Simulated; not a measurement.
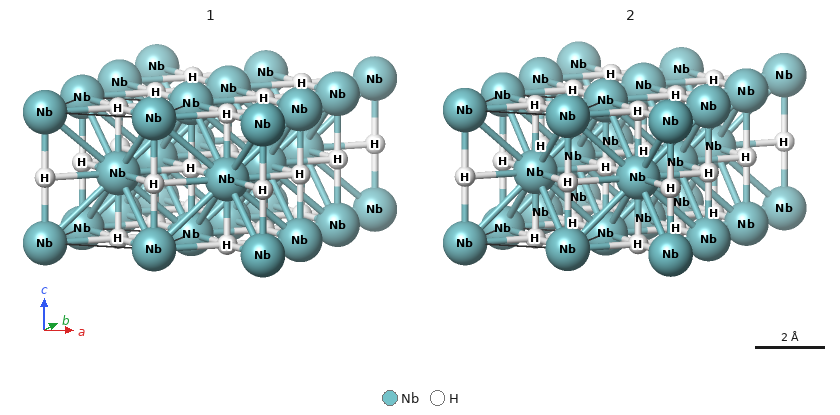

Two geometries of a crystal of NbH (set up in I4/mmm): one is the relaxed structure, the other was perturbed away from it. The picture is a ball-and-stick view of the cell of the calculation, repeated 2 × 3 × 1 with one cell outlined, seen slightly off an axis.

All numbers below come from an electronic-structure code, DFT PBEsol, scalar-relativistic, plane waves, PAW. Settings: plane-wave cutoff 420 eV; k-point mesh 14 × 14 × 12; occupations gaussian; smearing width 0.1 eV; no spin polarisation.

> Which is the distorted one, and what does the distortion cost?

Structure 1 is the perturbed one. Uniaxial strain along a, +6.0 %, is applied. The b and c axes and the atoms are relaxed. The volume changes by +2.8 %, with a 3.178 → 3.368 Å (+6.0 %), b 3.178 → 3.129 Å (−1.5 %), c 3.903 → 3.843 Å (−1.5 %). The atoms keep their places relative to the cell (all moves are under 0.005 Å). Near-neighbour distances before and after: H–Nb 2.247 → 2.299 Å, H–Nb 1.951 → 1.921 Å, Nb–Nb 2.976 → 2.996 Å. The space group (tolerance 0.01 Å) goes from I4/mmm (No. 139) to Immm (No. 71). The energy rises by 23.0 meV per atom. The pressure goes from −0.1 to −4.5 GPa. The principal stresses (compression positive) are −13.5 GPa along a and none across it.

Wall times with 4 atoms in the input, where recorded: PBEsol single point, 7.3 s; PBEsol cell relaxation, 53 s. They ran on one thread (processor not recorded). This isn't a like-for-like benchmark. The program was a development build.
